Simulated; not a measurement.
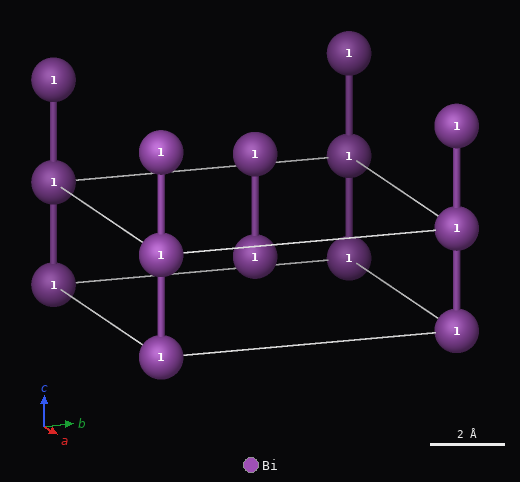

The starting point is a symmetric starting cell of Bi. The picture is a ball-and-stick view of the conventional cell (2 times the calculation's cell), repeated 1 × 1 × 2 with one cell outlined, seen from a free direction. Lengths and directions refer to the drawn axes.

The calculation used an electronic-structure code, DFT PBEsol, scalar-relativistic, plane waves, PAW. Settings: plane-wave cutoff 420 eV; k-point mesh 16 × 16 × 16; occupations gaussian; smearing width 0.1 eV; no spin polarisation.

Change: All lengths are scaled by +2.4 % (volume +7.5 %), the atoms keeping their fractional coordinates. No relaxation follows. The starting cell wasn't computed here and needn't be at equilibrium, so the pressure needn't be due to the change alone.

Question: What is the effect?

Answer: Among the bonded contacts that change: Bi–Bi 2.861 → 2.931 Å. The space group stays I4/mmm (No. 139). The pressure is −0.6 GPa (not all of it need come from the change, since the unchanged cell can be under pressure at this level too). The principal stresses (compression positive) are −1.5 GPa along c and −0.1 GPa across it. All forces vanish by symmetry.

The changed structure in the same view:

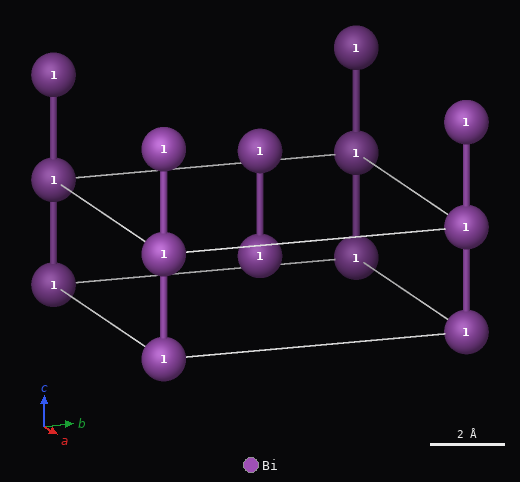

The PBEsol single point behind this took 44 s of wall time on one thread (processor not recorded). Launch command: `dft run input.yaml --threads 1 --pin off --max-ram 1331MiB --backend cpu --events-out ev --progress --plain --runs-dir out`. The program was a development build.
